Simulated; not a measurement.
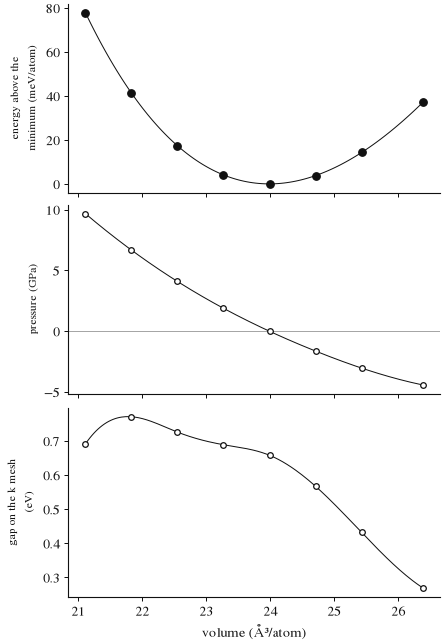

The figure shows the energy above the minimum, pressure and gap on the k mesh against volume for SnS, space group Fm-3m (No. 225).

Cell as given: a = 4.079 Å, b = 4.079 Å, c = 4.079 Å, α = 60.00°, β = 60.00°, γ = 60.00°; 2 atoms.

Calculation: third-order Birch-Murnaghan fit to density functional energies at scaled volumes of the given relaxed cell, shape and atoms relaxed at each volume (as far as symmetry leaves them free); energies count from the fitted minimum; plane waves with PAW datasets, Γ-centred k mesh. Level: PBE with D3(BJ), no spin polarisation.

wave cutoff 420 eV; k mesh 8×8×8; occupations Gaussian; smearing width 0.02 eV.

**How stiff is the solid, and where is its volume at rest?**

A third-order Birch–Murnaghan fit gives V0 = 23.99 Å³/atom, B0 = 58.2 GPa and B′ = 4.2.

**Read off the course of the pressure.**

It falls from 9.67 GPa at volume 21.112 Å³/atom to −4.43 GPa at 26.390 Å³/atom, and changes sign near 23.99 Å³/atom.

Keep in mind: a crossing between the sampled k points may be missed.

The computed values:

```tsv
volume (Å³/atom)	energy above the minimum (meV/atom)	pressure (GPa)	gap on the k mesh (eV)
21.112	77.9	9.67	0.691
21.832	41.4	6.67	0.771
22.551	17.4	4.09	0.726
23.271	4.1	1.88	0.689
23.991	0.0	-0.01	0.658
24.711	3.8	-1.64	0.567
25.430	14.4	-3.04	0.432
26.390	37.1	-4.43	0.269
```

Wall times with 2 atoms in the input, where recorded: PBE+D3(BJ) single point (7 runs), 0.65 to 0.86 s each on one thread of Intel Xeon 6975P-C (Granite Rapids); PBE+D3(BJ) cell relaxation, 5.7 s on one thread of Arm Neoverse V1. The times give a sense of scale, and aren't a controlled comparison. The hosts were shared, so the times are rough. The program was a development build.
